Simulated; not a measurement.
**C₆H: single-point calculation (part 1 of 2)**

The run: single-point calculation of C₆H (slab, 14 atoms in the cell). Method and program: DFT LDA, scalar-relativistic, plane waves, PAW, no spin polarisation.

The structure derives from a Materials Project entry. Figures and captions count atoms from 1; the log counts them from 0 in places.

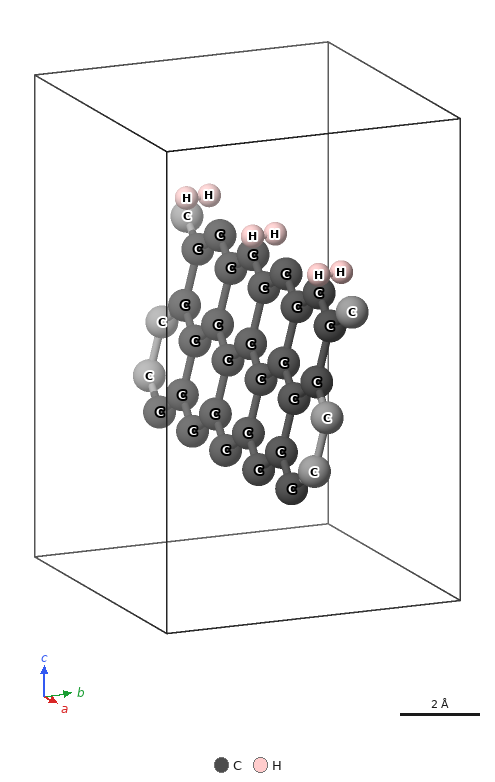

Fig. 1: The input geometry (ball-and-stick view of the 2 repeat of the cell, with the vacuum cut short, seen slightly off an axis; neighbours outside the cell are drawn fainter).

### Input
```yaml
crystal:
  lattice:
    - [4.8895256614, 0.0, 0.0]
    - [-1.2223814153, 8.7849592876, 0.0]
    - [0.0, 0.0, 22.7474729025]
  atoms:
    - { symbol: C, position: [0.0193612757, 0.077445103, 0.1758437088] }
    - { symbol: C, position: [0.5193612758, 0.077445103, 0.1758437088] }
    - { symbol: C, position: [0.2742015947, 0.0968063788, 0.205954286] }
    - { symbol: C, position: [0.7742015947, 0.0968063788, 0.205954286] }
    - { symbol: C, position: [0.2838822326, 0.1355289303, 0.2661754406] }
    - { symbol: C, position: [0.7838822326, 0.1355289303, 0.2661754406] }
    - { symbol: C, position: [0.0386279421, 0.1545151615, 0.2955067254] }
    - { symbol: C, position: [0.5386279421, 0.1545151615, 0.2955067254] }
    - { symbol: C, position: [0.0488684834, 0.195480797, 0.3583587359] }
    - { symbol: C, position: [0.5488684834, 0.195480797, 0.3583587359] }
    - { symbol: C, position: [0.3031723044, 0.2126952264, 0.3845470194] }
    - { symbol: C, position: [0.8031723044, 0.2126952264, 0.3845470194] }
    - { symbol: H, position: [0.0488684834, 0.1588387656, 0.4183969333] }
    - { symbol: H, position: [0.0488684834, 0.2321228284, 0.4183969333] }
basis:
  ecutwfc: 420
kpoints:
  mp_grid: { grid: [6, 3, 1] }
hamiltonian:
  xc: lda
scf:
  occupations: { method: gaussian, width: 0.1 }
output:
  forces: true
  eigenvalues: true
  write_density: true
  write_potential: true
  elf: true
  volumetric_format: npy
efield:
  axis: 3
  dipole_correction: true
  ramp_width: 0.04
```

Run on 1 thread of Arm Neoverse V2, 24 GiB of memory available, shared host.

Command:
```bash
dft run input.yaml --threads 1 --pin off --max-ram 3072MiB --backend cpu --events-out ev --progress --plain --runs-dir out
```

### Log
```
Engine: dft, aarch64-unknown-linux-gnu
Pseudopotentials: kind: paw
Pseudopotential: C, paw, valence charge 4, recommended cutoff 420 eV (normal), C.paw
Pseudopotential: H, paw, valence charge 1, recommended cutoff 420 eV (normal), H.paw
Functional definition: SPW92
  exchange = slater_x
  correlation = pw_c
Crystal: 14 atoms, lattice volume = 977.101 Å³
Basis set: ecut = 420 eV, 19057 PW (Γ)
Bands: 39, of which v1, the nominal top of the filled ones, is band 25 counted from 1 (24 counted from 0)
Symmetry: 1 space group operations
Space group: P1 (ITA 1), of the structure as read, at distance tolerance 9.9e-5 Å
k-points: 10 of 18 (time reversal used)
Non-local potential: C, projectors of the file, l = 0: 2, l = 1: 2, l = 2: 1
Non-local potential: H, projectors of the file, l = 0: 2, l = 1: 1
PAW form: soft (Blöchl's): semilocal exchange-correlation on the pseudo side does not see the compensation charge
PAW frozen core: C, regenerated for the run's functional, and the local potential with it (the file was generated under x = pbe(κ = 0.804, μ = 0.2195149727645171), c = pbe(β = 0.06672455060314922))
PAW one-centre angular grid: C, 110 points (default); XC on 64 Gauss nodes
PAW one-centre angular grid: H, 110 points (default); XC on 64 Gauss nodes
Initial density: superposition of atomic densities (neutral atoms: chi_scale 0, normalization atom), corrected by the library's trained network
Initial wavefunctions: pseudopotential atomic-orbital guess
Functional: x = slater, c = lda
SCF iter   1: F=—  HF=-2930.169413 eV  |F-HF|=—  |Δ(HF+E_count)|=         —  Δρ=1.33e-2  dr2=3.75e0  ethr=1.77e-3  p=0.292 e·Å  D=5.41e-2 V/Å  ΔV_dip=-1.23 eV  dr2_dipole=5.05e-1  V_vac-E_F(+/−)=5.50/6.73 eV  ⟨swp⟩=12.6  Hψ=2733  notcnv=0  defer=51
efield: sawtooth ramp at fractional position 0.7771 (placed from the atoms, in the widest stretch of the axis that holds none; the zero of the levels goes with the place), width 0.0400; the density the first Hamiltonian is built on has a dipole p = 0.292 e·Å; the dipole correction subtracts the counter field D = 5.41e-2 V/Å, which shifts the + side's vacuum level by -1.23 eV against the − side's; the planar-averaged density in the ramp window peaks in size at 1.6e-5 e/Å³
preconditioner: auto → LDOS  [metal: Δε(μ)=0.036 eV  Ē_g=12.731 eV  σ=0.100 eV  W_gap=0.20  n_scr=86 (ndim 8)  ℏωp=8.4 eV  f_vac=0.799  D(μ)=8.89/eV (n_scr^D=22)  β→1.0]
SCF iter   2: F=—  HF=-2930.630985 eV  |F-HF|=—  |Δ(HF+E_count)|=   4.62e-1  Δρ=1.59e-2  dr2=6.22e0  ethr=1.77e-3  p=0.470 e·Å  D=8.70e-2 V/Å  ΔV_dip=-1.98 eV  dr2_dipole=8.25e-1  V_vac-E_F(+/−)=4.57/6.55 eV  ⟨swp⟩=3.2  Hψ=845  notcnv=0  defer=81
SCF iter   3: F=—  HF=-2929.818377 eV  |F-HF|=—  |Δ(HF+E_count)|=   8.13e-1  Δρ=6.69e-3  dr2=1.06e0  ethr=1.77e-3  p=0.353 e·Å  D=6.53e-2 V/Å  ΔV_dip=-1.49 eV  dr2_dipole=1.34e-1  V_vac-E_F(+/−)=5.04/6.52 eV  ⟨swp⟩=2.0  Hψ=674  notcnv=0  defer=73
SCF iter   4: F=—  HF=-2929.849606 eV  |F-HF|=—  |Δ(HF+E_count)|=   3.12e-2  Δρ=8.24e-3  dr2=2.47e0  ethr=1.77e-3  p=0.210 e·Å  D=3.88e-2 V/Å  ΔV_dip=-0.88 eV  dr2_dipole=4.55e-1  V_vac-E_F(+/−)=5.40/6.29 eV  ⟨swp⟩=2.9  Hψ=516  notcnv=0  defer=78  recentre
SCF iter   5: F=—  HF=-2929.735321 eV  |F-HF|=—  |Δ(HF+E_count)|=   1.14e-1  Δρ=5.46e-3  dr2=9.82e-1  ethr=1.77e-3  p=0.252 e·Å  D=4.67e-2 V/Å  ΔV_dip=-1.06 eV  dr2_dipole=1.66e-1  V_vac-E_F(+/−)=5.23/6.29 eV  ⟨swp⟩=1.0  Hψ=436  notcnv=0  defer=78
SCF iter   6: F=—  HF=-2929.718157 eV  |F-HF|=—  |Δ(HF+E_count)|=   1.72e-2  Δρ=4.17e-3  dr2=4.64e-1  ethr=1.77e-3  p=0.252 e·Å  D=4.67e-2 V/Å  ΔV_dip=-1.06 eV  dr2_dipole=7.65e-2  V_vac-E_F(+/−)=5.17/6.23 eV  ⟨swp⟩=1.0  Hψ=346  notcnv=0  defer=78
SCF iter   7: F=—  HF=-2929.697939 eV  |F-HF|=—  |Δ(HF+E_count)|=   2.02e-2  Δρ=1.60e-3  dr2=3.86e-2  ethr=9.27e-4  p=0.241 e·Å  D=4.46e-2 V/Å  ΔV_dip=-1.01 eV  dr2_dipole=4.66e-3  V_vac-E_F(+/−)=5.12/6.13 eV  ⟨swp⟩=1.5  Hψ=319  notcnv=0  defer=78
SCF iter   8: F=—  HF=-2929.696067 eV  |F-HF|=—  |Δ(HF+E_count)|=   1.87e-3  Δρ=9.38e-4  dr2=1.12e-2  ethr=7.72e-5  p=0.250 e·Å  D=4.64e-2 V/Å  ΔV_dip=-1.05 eV  dr2_dipole=4.19e-5  V_vac-E_F(+/−)=5.09/6.15 eV  ⟨swp⟩=1.0  Hψ=436  notcnv=0  defer=78
SCF iter   9: F=—  HF=-2929.695192 eV  |F-HF|=—  |Δ(HF+E_count)|=   8.75e-4  Δρ=5.22e-4  dr2=7.24e-3  ethr=2.24e-5  p=0.257 e·Å  D=4.76e-2 V/Å  ΔV_dip=-1.08 eV  dr2_dipole=6.17e-4  V_vac-E_F(+/−)=5.09/6.17 eV  ⟨swp⟩=2.4  Hψ=484  notcnv=0  defer=78
SCF iter  10: F=—  HF=-2929.694946 eV  |F-HF|=—  |Δ(HF+E_count)|=   2.46e-4  Δρ=1.75e-4  dr2=5.94e-4  ethr=1.45e-5  p=0.257 e·Å  D=4.75e-2 V/Å  ΔV_dip=-1.08 eV  dr2_dipole=3.09e-6  V_vac-E_F(+/−)=5.09/6.17 eV  ⟨swp⟩=1.0  Hψ=312  notcnv=0  defer=78
SCF iter  11: F=—  HF=-2929.694988 eV  |F-HF|=—  |Δ(HF+E_count)|=   4.20e-5  Δρ=1.63e-4  dr2=1.08e-3  ethr=1.19e-6  p=0.258 e·Å  D=4.78e-2 V/Å  ΔV_dip=-1.09 eV  dr2_dipole=2.46e-4  V_vac-E_F(+/−)=5.09/6.18 eV  ⟨swp⟩=2.4  Hψ=518  notcnv=0  defer=78
SCF iter  12: F=—  HF=-2929.694997 eV  |F-HF|=—  |Δ(HF+E_count)|=   8.88e-6  Δρ=8.69e-5  dr2=2.80e-4  ethr=1.19e-6  p=0.261 e·Å  D=4.83e-2 V/Å  ΔV_dip=-1.10 eV  dr2_dipole=3.44e-5  V_vac-E_F(+/−)=5.09/6.19 eV  ⟨swp⟩=1.0  Hψ=312  notcnv=0  defer=78
SCF iter  13: F=—  HF=-2929.694999 eV  |F-HF|=—  |Δ(HF+E_count)|=   2.21e-6  Δρ=3.04e-5  dr2=1.43e-5  ethr=5.60e-7  p=0.262 e·Å  D=4.86e-2 V/Å  ΔV_dip=-1.11 eV  dr2_dipole=4.38e-8  V_vac-E_F(+/−)=5.10/6.20 eV  ⟨swp⟩=1.0  Hψ=312  notcnv=0  defer=78
SCF iter  14: F=—  HF=-2929.694997 eV  |F-HF|=—  |Δ(HF+E_count)|=   2.46e-6  Δρ=1.64e-5  dr2=3.94e-6  ethr=2.85e-8  p=0.263 e·Å  D=4.87e-2 V/Å  ΔV_dip=-1.11 eV  dr2_dipole=9.47e-8  V_vac-E_F(+/−)=5.10/6.20 eV  ⟨swp⟩=2.0  Hψ=474  notcnv=0  defer=78
SCF iter  15: F=—  HF=-2929.694999 eV  |F-HF|=—  |Δ(HF+E_count)|=   2.36e-6  Δρ=9.28e-6  dr2=1.16e-6  ethr=7.88e-9  p=0.263 e·Å  D=4.88e-2 V/Å  ΔV_dip=-1.11 eV  dr2_dipole=9.22e-11  V_vac-E_F(+/−)=5.10/6.21 eV  ⟨swp⟩=2.7  Hψ=489  notcnv=0  defer=78
SCF iter  16: F=—  HF=-2929.695000 eV  |F-HF|=—  |Δ(HF+E_count)|=   1.16e-6  Δρ=5.21e-6  dr2=3.73e-7  ethr=2.32e-9  p=0.264 e·Å  D=4.88e-2 V/Å  ΔV_dip=-1.11 eV  dr2_dipole=1.44e-10  V_vac-E_F(+/−)=5.10/6.21 eV  ⟨swp⟩=1.9  Hψ=433  notcnv=0  defer=78
SCF iter  17: F=-2929.695001 eV  HF=-2929.695001 eV  |F-HF|=9.58e-8  |Δ(HF+E_count)|=   6.31e-7  Δρ=2.50e-6  dr2=8.17e-8  ethr=2.00e-10  p=0.264 e·Å  D=4.88e-2 V/Å  ΔV_dip=-1.11 eV  dr2_dipole=5.30e-11  V_vac-E_F(+/−)=5.10/6.21 eV  ⟨swp⟩=27.9  Hψ=4150  notcnv=0
SCF 1 converged in 17 iterations: F = -2929.695001 eV  dr2 = 8.17e-8
  greatest PAW one-centre occupation: 0.694 electrons in one spin orbital (limit 2), on the C atom at site 8 (counted from 0), in its partial waves of l = 0
```

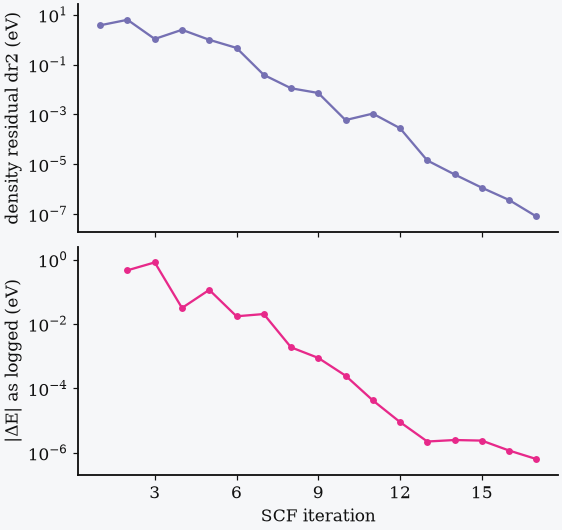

Fig. 2: Convergence of the self-consistent field: density residual dr2 and size of the energy change against the SCF iteration. The residual comes down, with one marked jump up, by a factor of about 2.5, at step 4.

Timing: the LDA single point behind this (14 atoms in its input) needed 49 s of wall time on one thread of Arm Neoverse V2. The machine was shared, and the program was a development build.
